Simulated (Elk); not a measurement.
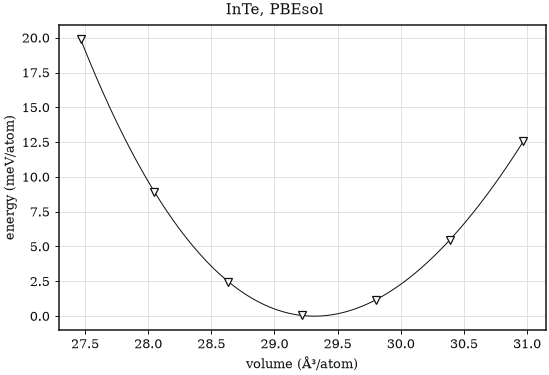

Plotted: energy against volume for InTe, space group Fm-3m (No. 225).

Structure:
```cif
data_structure
_symmetry_space_group_name_H-M 'P 1'
_symmetry_Int_Tables_number 1
_cell_length_a 4.3558
_cell_length_b 4.3558
_cell_length_c 4.3558
_cell_angle_alpha 60.000
_cell_angle_beta 60.000
_cell_angle_gamma 60.000
_cell_volume 58.44
loop_
_atom_site_label
_atom_site_type_symbol
_atom_site_fract_x
_atom_site_fract_y
_atom_site_fract_z
_atom_site_occupancy
Te1 Te 0.50000 0.50000 0.50000 1
In1 In 0.00000 0.00000 0.00000 1
```

Method: all-electron LAPW DFT, no spin polarisation; energies at scaled volumes of the given cell, shape and fractions fixed, counted from the fit's minimum, third-order Birch-Murnaghan fit (Elk 11.2.3 (patched build)). Level: PBEsol.

- k mesh: 8×8×8
- occupations: Fermi–Dirac
- smearing width: 0.05 eV
- potentials: APW+lo converged
- program settings: rgkmax 10

This calculation gives: equilibrium volume 29.32 Å³/atom and bulk modulus 48.0 GPa.

Now the level changes from PBEsol to LDA. What happens?

The equilibrium volume falls from 29.32 to 28.46 Å³/atom (−2.9 %) and the bulk modulus rises from 48.0 to 52.1 GPa (+8.5 %).

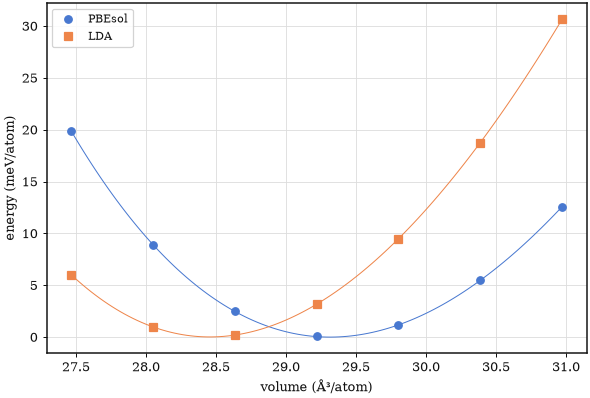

The two results together.

V0 and the bulk modulus come from third-order Birch–Murnaghan fits.

Wall times with 2 atoms in the input: PBEsol equation of state, 4.3 min on 2 threads of Arm Neoverse V2; LDA equation of state, 5.2 min on 2 threads of Arm Neoverse V1. Launch command: `OMP_NUM_THREADS=2 elk`. This isn't a like-for-like benchmark. The hosts were shared, so the times are rough.
